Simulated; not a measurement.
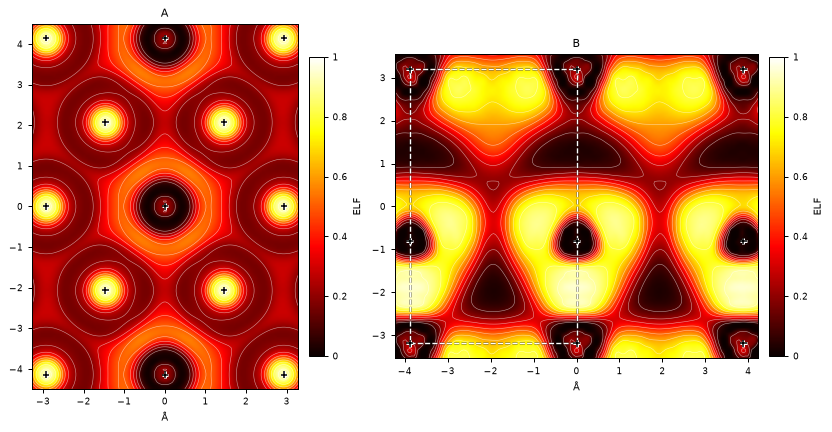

The electron localisation function of 2 systems, each on a plane through atoms (crosses mark nuclei in the plane).

Computed with DFT PBE, scalar-relativistic, plane waves, PAW.

System 1: AlCu₃, the (110) plane of the conventional cell. Space group Fm-3m; a structure from a database of computed crystals, not necessarily the ambient phase; computed without spin polarisation.

```yaml
crystal:
  lattice:
    - [5.85438, 0.00000, 0.00000]
    - [0.00000, 5.85438, 0.00000]
    - [0.00000, 0.00000, 5.85438]
  atoms:
    - { symbol: Al, position: [0.00000, 0.00000, 0.00000] }
    - { symbol: Al, position: [0.50000, 0.50000, 0.00000] }
    - { symbol: Al, position: [0.50000, 0.00000, 0.50000] }
    - { symbol: Al, position: [0.00000, 0.50000, 0.50000] }
    - { symbol: Cu, position: [0.50000, 0.00000, 0.00000] }
    - { symbol: Cu, position: [0.00000, 0.50000, 0.00000] }
    - { symbol: Cu, position: [0.00000, 0.00000, 0.50000] }
    - { symbol: Cu, position: [0.50000, 0.50000, 0.50000] }
    - { symbol: Cu, position: [0.25000, 0.25000, 0.25000] }
    - { symbol: Cu, position: [0.75000, 0.75000, 0.25000] }
    - { symbol: Cu, position: [0.75000, 0.25000, 0.75000] }
    - { symbol: Cu, position: [0.25000, 0.75000, 0.75000] }
    - { symbol: Cu, position: [0.75000, 0.25000, 0.25000] }
    - { symbol: Cu, position: [0.25000, 0.75000, 0.25000] }
    - { symbol: Cu, position: [0.25000, 0.25000, 0.75000] }
    - { symbol: Cu, position: [0.75000, 0.75000, 0.75000] }
```

System 2: AlP, the (100) plane of the conventional cell. Space group P6₃mc; a structure from a database of computed crystals, not necessarily the ambient phase.

```
Al P
1.0
     3.88762    0.00000    0.00000
    -1.94381    3.36678    0.00000
     0.00000    0.00000    6.38084
Al P
2 2
Direct
  0.33333 0.66667 0.00005
  0.66667 0.33333 0.50005
  0.33333 0.66667 0.37495
  0.66667 0.33333 0.87495
```

> Which map belongs to which system?

Panel A is system 1, AlCu₃: the plane holds Al and Cu. Cu–Cu (2.54 Å): the ELF is about 0.25 at the midpoint (no localised pair shows between them). Panel B is system 2, AlP: the plane holds Al and P. Al–P (2.39 Å): the ELF peaks at about 0.95 between the atoms; localised, covalent bonding.

Timing: of two timed runs behind this (PBE cell relaxation; inputs of 4 atoms), the shorter needed 10 s of wall time and the longer 19 s, on 1 to 2 threads of Arm Neoverse V1 or Intel Xeon 6975P-C (Granite Rapids). Launch command of the longer: `dft run input.yaml --threads 1 --pin off --max-ram 2560MiB --backend cpu --events-out ev --progress --plain --runs-dir out`. The hosts were shared, so the times are rough. The program was a development build.
